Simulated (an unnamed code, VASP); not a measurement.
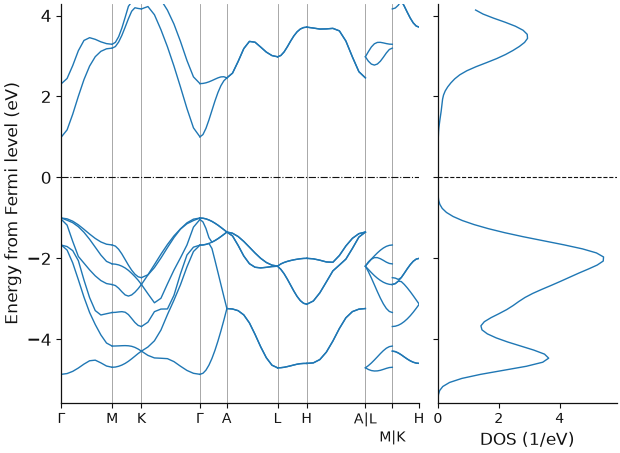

Band structure and density of states. Energies are counted from the Fermi level, put mid-gap where there is a gap. The DOS curve is built from the levels of the k mesh with Gaussians 0.55 eV wide, which also blur the band edges; ripples of that width can come from the mesh.

Which system does the plot belong to?
A. simple cubic As, space group Pm-3m, 1 atom in the cell (cubic a = 2.704 Å); PBEsol
B. Ga, space group C2/c (No. 15), 2 atoms in the primitive cell (a = 4.26 Å, b = 4.26 Å, c = 3.33 Å, α = 90.66°, β = 90.66°, γ = 142.09°); PBEsol
C. wurtzite CdSe, space group P6_3mc (No. 186), 4 atoms in the cell (a = 4.311 Å, c = 7.032 Å (hexagonal axes)); TB-mBJ
D. zincblende AlN, space group F-43m, 2 atoms in the primitive cell (cubic a = 4.377 Å); r2SCAN

C. The material is gapped. The gap along this path is 2.00 eV and direct: both edges lie at Γ. Two bands meet at the valence-band top at Γ: it is doubly degenerate (spin aside). The next level lies only 0.04 eV lower. The direct gaps are 4.86 eV at M, 5.17 eV at L and 5.71 eV at H. A hexagonal (primitive) lattice: the path Γ–M–K–Γ–A–L–H–A|L–M|K–H runs through the special points of its Brillouin zone.

Level of theory: TB-mBJ, VASP PAW PBE potentials, release 64 (Cd, Se), no spin polarisation, no spin-orbit coupling, 9×9×6 k mesh, 520 eV cutoff; code VASP.

The PAW data sets were made with another functional. Spin-orbit coupling is left out, which matters for Se. This is a model potential built to give gaps, with no total energy. The cell was derived from a database entry in an earlier step, so it needn't be the measured one.

Wall times: PBEsol band structure in the unnamed code (2 runs), 4.1 to 18 s each on one thread. They ran on various AMD EPYC, Arm Neoverse and Intel Xeon processors. Each time covers all that its run computed. The hosts were shared, and one program was a development build of the unnamed code.
